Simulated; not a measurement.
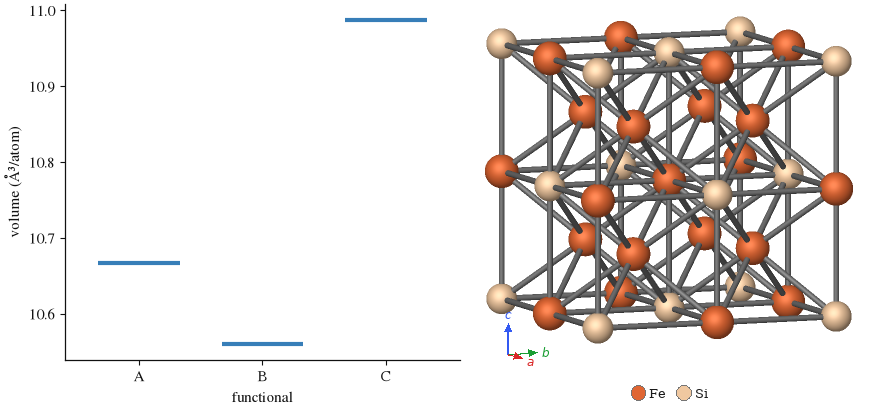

Plotted: volume by functional for Fe₃Si, space group Fm-3m (No. 225). The labels are replaced by letters. In alphabetical order the cases are: PBE; PBE+D3(BJ); PBEsol. The conventional cell is drawn beside the plot.

Structure:
```
CELL_PARAMETERS angstrom
0.00000 2.82200 2.82200
2.82200 0.00000 2.82200
2.82200 2.82200 0.00000
ATOMIC_POSITIONS crystal
Fe 0.50000 0.50000 0.50000
Fe 0.25000 0.25000 0.25000
Fe 0.75000 0.75000 0.75000
Si 0.00000 0.00000 0.00000
```

Calculation: volume and cell lengths of one structure relaxed by several density functionals; plane waves with PAW datasets, Γ-centred k mesh. All runs: collinear spin. The state reached is ferromagnetic.

| setting | value |
| --- | --- |
| occupations | Gaussian |
| smearing width | 0.1 eV |

The space group named is that of the starting cell.

> Which letter stands for which functional?

A: PBE+D3(BJ) (10.7 Å³/atom); B: PBEsol (10.6 Å³/atom); C: PBE (11.0 Å³/atom).

Wall times with 4 atoms in the input, where recorded: PBE cell relaxation, 2.1 min; PBE+D3(BJ) cell relaxation, 2.1 min; PBEsol cell relaxation, 2.3 min. They ran on one thread of Arm Neoverse V2. This isn't a like-for-like benchmark. The hosts were shared, so the times are rough. The program was a development build.
